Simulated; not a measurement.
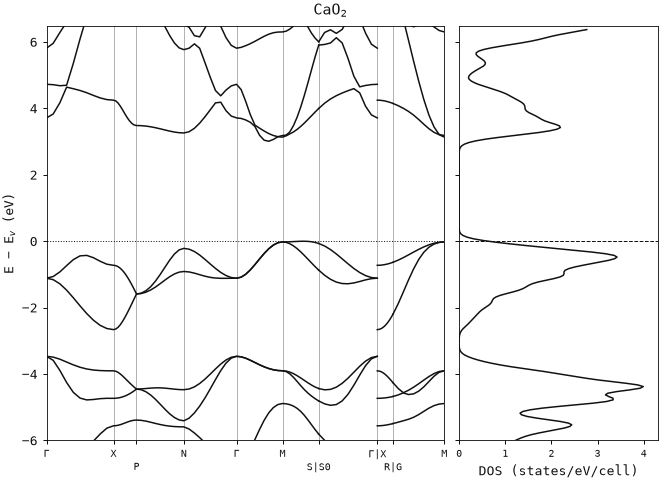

Describe the figure.

Band structure and density of states of CaO2, space group I4/mmm, 3 atoms in the cell. Level of theory: DFT, PBE, plane waves, PAW, no spin polarisation, 10×10×10 k mesh, 420 eV cutoff, Fermi-Dirac smearing of 0.02 eV. Energies are counted from the top of the valence band. The curve is built from the levels of the k mesh with Gaussians 0.3 eV wide, which also blur the band edges.

A wide-gap semiconductor or insulator. The gap along this path is 3.01 eV and indirect, from the valence-band top between M and S to the conduction-band bottom between Γ and M; the smallest direct gap is 3.16 eV, at M. The top valence band spans 1.6 eV and the lowest conduction band 1.6 eV. The direct gaps are 5.07 eV at P, 4.97 eV at X and 3.48 eV at N. The upper group of valence states starts about 2.7 eV under the valence-band top, with a gap beneath it; it holds about 4 electrons a cell.

Run time: the PBE band structure behind this (3 atoms in its input) took 1.9 s on 2 threads of Arm Neoverse V2, with a peak memory of 0.33 GiB. The host was shared, and the program was a development build.
